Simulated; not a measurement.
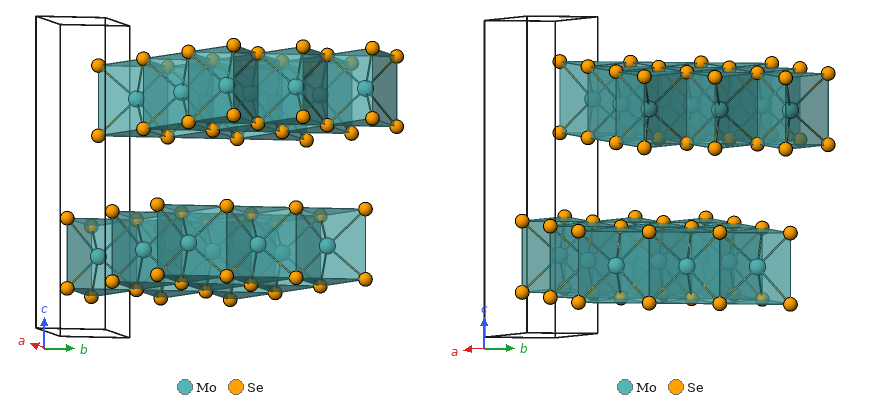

Polyhedra are drawn about Mo (bonds: Mo–Se below 2.9 Å); other atoms are plain spheres. Two views of the same piece.

MoSe2 (space group P6_3/mmc, No. 194): the end point of a relaxation with DFT PBE, scalar-relativistic, plane waves, PAW.

What figure surrounds each Mo atom, and what does it share with the other drawn polyhedra?

Mo: MoSe6 trigonal prism, sharing edges with six neighbours.

What is the connectivity of the polyhedra: isolated, groups, chains, layers or framework?

They form layers of edge-sharing trigonal prisms parallel to (001).

A run of the PBE cell relaxation behind this (6 atoms in its input) took 22 s of wall time on one thread of AMD EPYC 7R43 (Zen 3), with a peak memory of 0.5 GiB. The host was shared, and the program was a development build.
